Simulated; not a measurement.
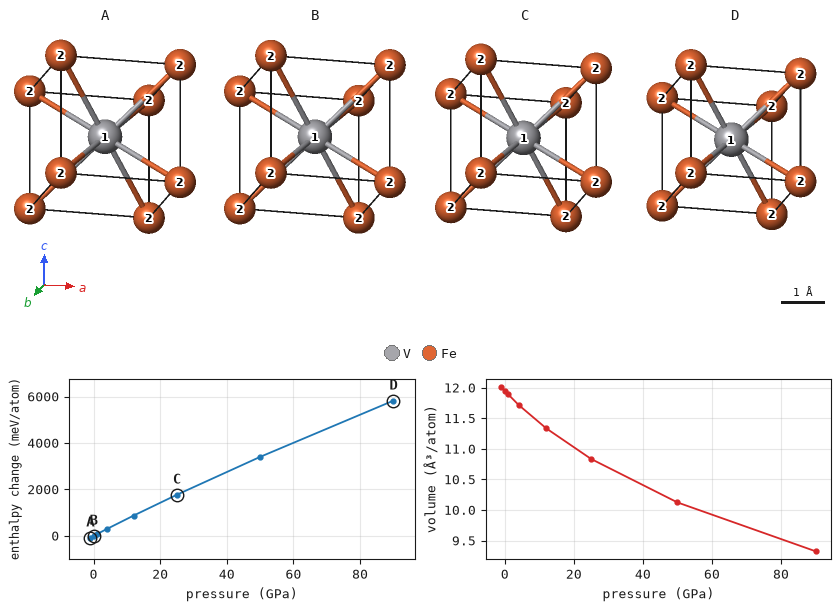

Members of a series of calculations on crystalline VFe (set up in Pm-3m), marked on the first curve. Style: ball-and-stick. Shown: the cell of the calculation, from a free direction.

Computed with DFT PBE, scalar-relativistic, plane waves, PAW. Settings: plane-wave cutoff 420 eV; occupations gaussian; smearing width 0.1 eV; collinear spin. The k-mesh is chosen for each cell (14×14×14, 16×16×16).

### Describe the series.

The structure is relaxed at several pressures. A (pressure −1.0 GPa): enthalpy change −74.8 meV/atom, volume 12.01 Å³ per atom. B (pressure 0.0 GPa): enthalpy change 0.0 meV/atom, volume 11.95 Å³ per atom. C (pressure 25.0 GPa): enthalpy change 1770 meV/atom, volume 10.84 Å³ per atom. D (pressure 90.0 GPa): enthalpy change 5824 meV/atom, volume 9.33 Å³ per atom. The rest compares A with D. Cell: a = b = c 2.885 → 2.652 Å (−8.1 %). Volume −22.4 %. Near-neighbour distances before and after: Fe–V 2.499 → 2.297 Å.

Timing: 8 of the runs behind this (inputs of 2 atoms) needed 22 to 55 s of wall time each (median 40 s), on one thread (processor not recorded). For example: PBE cell relaxation, 39 s. The program was a development build.
